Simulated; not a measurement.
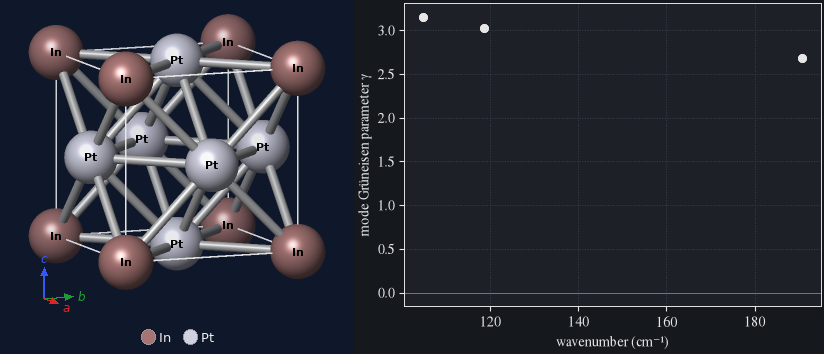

**Figure.** Mode Grüneisen parameters against frequency for InPt₃, space group Pm-3m (No. 221). The cell is drawn beside the plot.

They run from 2.68 to 3.15; none is negative, so every mode shown stiffens under compression.

Calculation: mode Grüneisen parameters, minus d ln(frequency) over d ln(volume), from cells at 0.98 and 1.02 times the rest volume with shape and atoms relaxed, modes matched by rank; plane waves with PAW datasets, Γ-centred k mesh. Level: LDA, no spin polarisation.

wave cutoff 420 eV; k mesh 10×10×10; occupations Fermi–Dirac; smearing width 0.15 eV; phonon method linear response; q mesh 1×1×1.

Starting cell:
```
CELL_PARAMETERS angstrom
3.96637 0.00000 0.00000
0.00000 3.96637 0.00000
0.00000 0.00000 3.96637
ATOMIC_POSITIONS crystal
In 0.00000 0.00000 0.00000
Pt 0.50000 0.50000 0.00000
Pt 0.00000 0.50000 0.50000
Pt 0.50000 0.00000 0.50000
```

Note: metal sensitive to the k mesh.

One of the inputs:
```
crystal:
  lattice:
    - [3.9663730297, 0.0, 0.0]
    - [0.0, 3.9663730297, 0.0]
    - [0.0, 0.0, 3.9663730297]
  atoms:
    - { symbol: In, position: [0.0, 0.0, 0.0] }
    - { symbol: Pt, position: [0.5, 0.5, 0.0] }
    - { symbol: Pt, position: [0.0, 0.5, 0.5] }
    - { symbol: Pt, position: [0.5, 0.0, 0.5] }
basis:
  ecutwfc: 420
kpoints:
  mp_grid: { grid: [10, 10, 10] }
hamiltonian:
  xc: lda
scf:
  occupations: { method: fermi_dirac, width: 0.15 }
output:
  eigenvalues: true
phonons:
  method: dfpt
  eigenvectors: true
```

Command:
```bash
dft run input.yaml --threads 1 --pin off --max-ram 3072MiB --backend cpu --events-out ev --progress --plain --runs-dir out
```

Wall time of the runs: LDA single point (2 runs, 4 atoms), 4.8 to 6.1 s each; LDA cell relaxation (4 atoms), 29 s; LDA phonon run (3 runs), 2.1 to 2.6 min each. They ran on one thread of Intel Xeon Platinum 8375C (Ice Lake). The times give a sense of scale, and aren't a controlled comparison. The hosts were shared, and the program was a development build.
